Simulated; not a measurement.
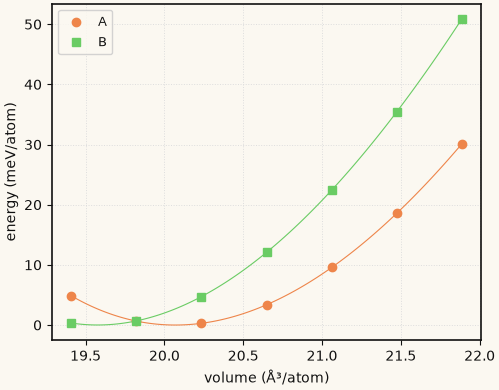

The figure compares two calculations of the energy against volume, each curve from its own zero. The first is for GeS, space group Cmcm (No. 63).

The cell holds 4 atoms.

Method: plane-wave DFT, no spin polarisation; energies at scaled volumes of the given cell, shape and fractions fixed, counted from the fit's minimum, third-order Birch-Murnaghan fit. Level: LDA.

```json
{"setting": "k mesh", "value": "7×7×7"}
{"setting": "occupations", "value": "Fermi–Dirac"}
{"setting": "smearing width", "value": "0.05 eV"}
{"setting": "potentials", "value": "built-in PAW"}
{"setting": "wave cutoff", "value": "420 eV"}
{"setting": "density cutoff", "value": "1680 eV"}
```

In the second, the level changes from LDA to PBEsol.

### Which of A and B is the second calculation, and what did the change do?

A. The equilibrium volume rises from 19.58 to 20.07 Å³/atom (+2.5 %) and the bulk modulus falls from 72.1 to 67.8 GPa (−6.0 %).

For both, limits of the calculation: the atomic fractions, and in a volume scan the shape, are frozen while scaling, which makes layered, chain and framework solids too stiff.

V0 and the bulk modulus come from third-order Birch–Murnaghan fits.

Wall-clock times with 4 atoms in the input: PBEsol single point (7 runs), 3.8 to 5.3 s each; LDA single point (7 runs), 3.8 to 5.2 s each; PBEsol equation of state, 29 s; LDA equation of state, 30 s. They ran on one thread of Intel Xeon at 2.3 GHz. Each time covers all that its run computed. The hosts were shared, so the times are rough. The program was a development build.
